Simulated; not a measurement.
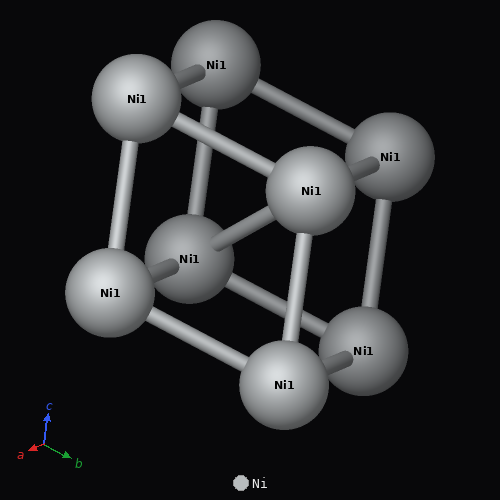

The system is Ni (Im-3m, No. 229; 1 atom in the cell); the picture shows the reference structure. 
- The energy is mapped over two homogeneous strains (x, y and z along the cube axes).
- First axis: engineering shear strain xz. Second axis: engineering shear strain yz.
- Nothing is relaxed (symmetry fixes all fractional coordinates).
- The grid has 7 × 7 points; 10 points were computed and 39 follow by symmetry.
- Points are written as (first, second).
- Energies are in meV/atom, from the lowest grid point.
- The electronic state followed may not be the lowest one.
- Computed with DFT PBEsol, scalar-relativistic, plane waves, PAW. Settings: cutoff 520 eV, k-mesh 22×22×22, gaussian smearing 0.15 eV, spin-polarised.

Its coordinates:

```yaml
crystal:
  lattice:
    - [-1.37766, 1.37766, 1.37766]
    - [1.37766, -1.37766, 1.37766]
    - [1.37766, 1.37766, -1.37766]
  atoms:
    - { symbol: Ni, position: [0.00000, 0.00000, 0.00000] }
```

Range: engineering shear strain xz from −14.0 to 14.0 %; engineering shear strain yz from −14.0 to 14.0 %.

Predict the map.

Answer. The lowest grid point is at (0.0 %, 0.0 %). No other kind of well shows on this grid. The highest grid point, (−14.0 %, −14.0 %), lies 225 meV/atom above the lowest. Round the minimum the contours are nearly round: the two directions are equally stiff and uncoupled.

| second ↓, first → | −14.0 | −9.3 | −4.7 | 0.0 | 4.7 | 9.3 | 14.0 |
| --- | --- | --- | --- | --- | --- | --- | --- |
| 14.0 | 225 | 161 | 122 | 109 | 122 | 161 | 225 |
| 9.3 | 161 | 99 | 61 | 49 | 61 | 99 | 161 |
| 4.7 | 122 | 61 | 25 | 12 | 25 | 61 | 122 |
| 0.0 | 109 | 49 | 12 | 0 | 12 | 49 | 109 |
| −4.7 | 122 | 61 | 25 | 12 | 25 | 61 | 122 |
| −9.3 | 161 | 99 | 61 | 49 | 61 | 99 | 161 |
| −14.0 | 225 | 161 | 122 | 109 | 122 | 161 | 225 |

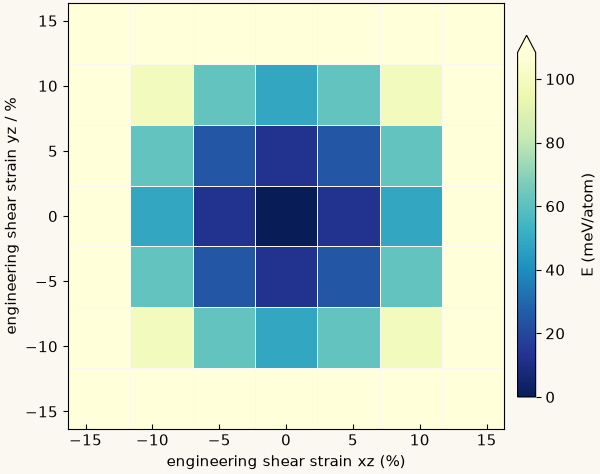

Drawn: one coloured cell a grid point, one colour for all values above the top of the scale.

Time for the 10 points that were run: 39 min on 1 thread of Arm Neoverse N1, on a shared host.

PAW datasets: the set soft_1.
